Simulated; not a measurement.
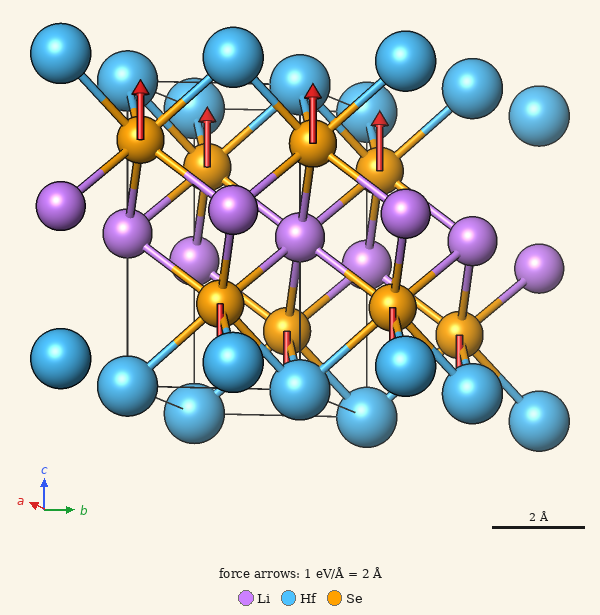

A changed version of a symmetric starting cell of LiHfSe$_{2}$, with the computed forces as red arrows. Besides, all lengths are scaled by +3.0 % (volume +9.3 %). Style: ball-and-stick. Shown: the cell of the calculation, repeated 2 × 2 × 1 with one cell outlined, from a free direction.

Method: DFT r2SCAN, scalar-relativistic, plane waves, PAW. Set-up: plane-wave cutoff 500 eV; k-point mesh 15 × 15 × 6; occupations gaussian; smearing width 0.1 eV; no spin polarisation.

Describe the distortion and the response.

Answer. The atoms keep their fractional coordinates. No relaxation follows. The starting cell wasn't computed here and needn't be at equilibrium, so the pressure needn't be due to the change alone. Among the bonded contacts that change: Li–Se 2.709 → 2.791 Å, Hf–Se 2.695 → 2.776 Å. The space group stays P-3m1 (No. 164). The pressure is −6.0 GPa (not all of it need come from the change, since the unchanged cell can be under pressure at this level too). The principal stresses (compression positive) are −6.3 GPa along c and −5.8 GPa across it. The largest forces, 0.68 eV/Å, act on 2 Se atoms of the calculation's cell.

The r2SCAN single point behind this (4 atoms in its input) took 2.3 min of wall time on one thread (processor not recorded). Command: `dft run input.yaml --threads 1 --pin off --max-ram 1331MiB --backend cpu --events-out ev --progress --plain --runs-dir out`. The program was a development build.
